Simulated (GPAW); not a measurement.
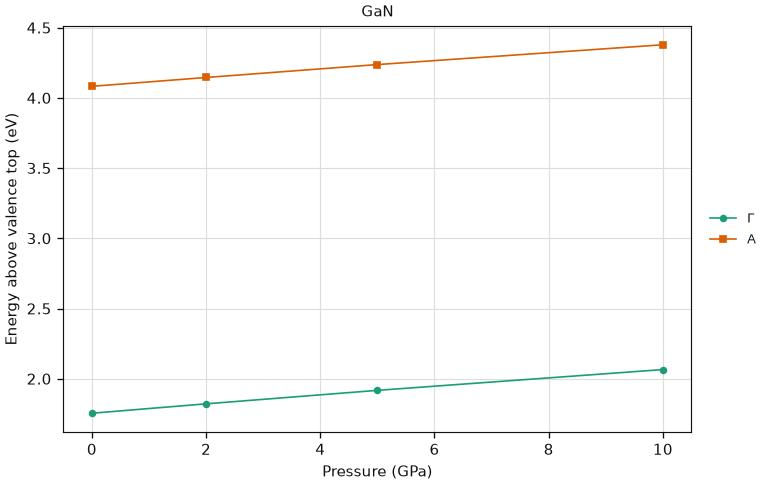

Lowest conduction level at each named k point, counted from the valence-band top at Γ.

System: wurtzite GaN, space group P6_3mc (No. 186), 4 atoms in the cell. Cell and atoms are relaxed at each pressure; at 0 GPa, a = 3.224 Å, c = 5.243 Å (hexagonal axes). Computed with GPAW 26.7.0: PBEsol, PAW data sets generated in the run's folder for this functional, no spin polarisation, no spin-orbit coupling, 7×7×4 k mesh, 800 eV cutoff, Fermi-Dirac smearing of 0.05 eV.

**How does each level move from 0 GPa to 10 GPa?**

Γ rises by 0.31 eV and A rises by 0.30 eV.

**What are the pressure coefficients?**

Straight lines through the points have slopes of +31 at Γ and +30 at A (meV per GPa).

**Which of these conduction levels is lowest, and does that change?**

The lowest is the one at Γ, over the whole range, so among these points the gap stays direct.

The values:
```csv
pressure,Γ (eV),A (eV),volume (Å³/atom)
0 GPa,1.76,4.08,11.80
2 GPa,1.82,4.15,11.68
5 GPa,1.92,4.24,11.52
10 GPa,2.07,4.38,11.28
```

Later steps reuse the first step's grids. LDA, GGA and most meta-GGA functionals understate gaps. The potentials hold the d shell of Ga in the core, which widens gaps.

Run times: 4 timed runs behind this (PBEsol cell relaxation; inputs of 4 atoms) needed 87 s to 1.9 min of wall time each, on one thread of Arm Neoverse V2. The hosts were shared with other jobs.
